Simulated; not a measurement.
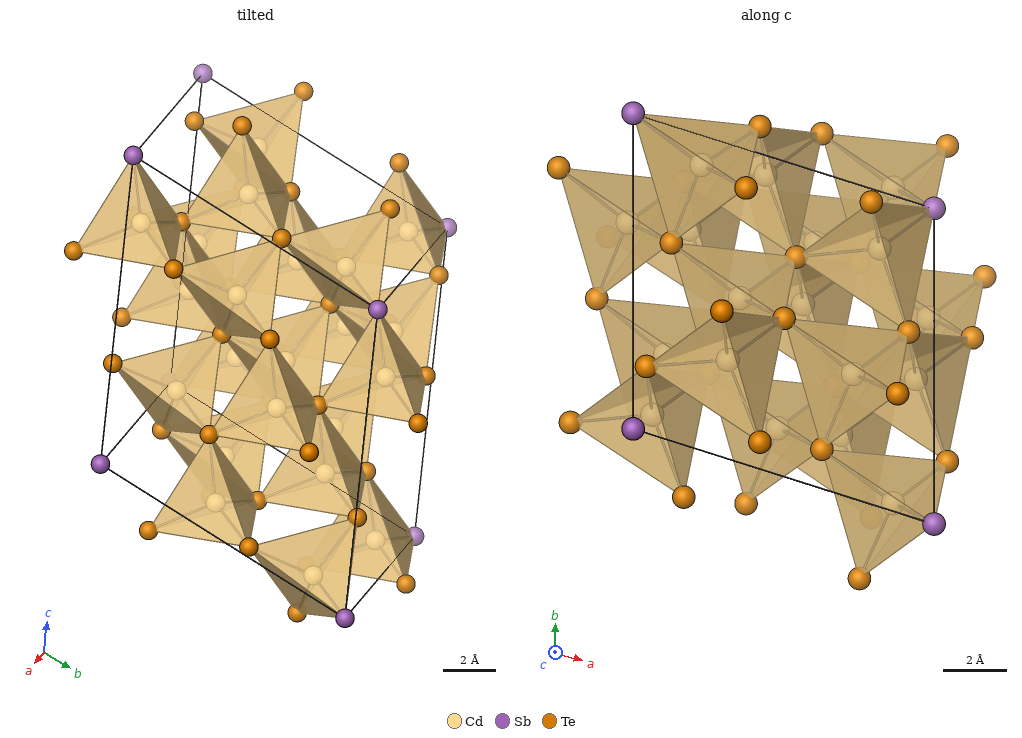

Polyhedral drawing of the structure, looking slightly off an axis and along the c axis. The edges of the simulation cell are marked. Some atoms of the next cells are drawn as well. Cell: a = 11.148 Å, b = 11.148 Å, c = 12.094 Å, α = 115.85°, β = 115.85°, γ = 93.10°.

What structure is drawn here?

- This is Cd16SbTe15.
- The cell has 32 atoms, namely 16 Cd, 1 Sb, 15 Te.
- Each Sb atom is coordinated by four Cd in a tetrahedral arrangement at about 2.8 Å. Each Te atom is coordinated by four Cd in a tetrahedral arrangement at about 2.9 Å.
- The bonds build a three-dimensional framework.

The structure was taken from a structure listed in the Materials Project, repeated into a supercell with a point defect put in. The atoms were relaxed in a fixed cell with DFT PBE, scalar-relativistic, plane waves, PAW.

The PBE relaxation behind this (32 atoms in its input) needed 17 min on 4 threads of Intel Xeon at 2.5 GHz (Skylake/Cascade Lake), with a peak memory of 7.3 GiB. The host was shared, and the program was a development build.
